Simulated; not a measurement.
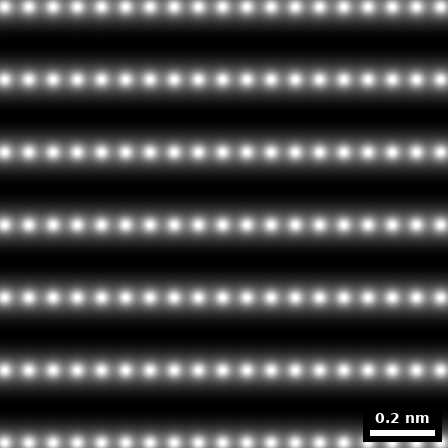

Projected-potential map of Al. Computed as the sum of neutral-atom potentials (tabulated electron scattering factors, B = 0.3 Å²) projected along the beam and smoothed by 0.25 Å; brighter is more positive.

### What two-dimensional lattice does the image show, and how large is its cell?

The pattern repeats on a rectangular net of 0.8 × 2.3 Å.

### Which plane group does this projection have?

p2mm: mirror lines in two perpendicular directions, with twofold points where they cross.

### How many columns does the smallest repeating cell hold, and how many levels of brightness?

1 column in the primitive cell of 1.7 Å², all of one brightness.

The crystal is Al (Im-3m, No. 229) seen along [221]. Atomic positions: coordinates from a relaxation with DFT PBEsol, scalar-relativistic, plane waves, PAW.

Cost: the PBEsol cell relaxation behind this needed 7.8 s (wall time) on one thread (processor not recorded). The program was a development build.
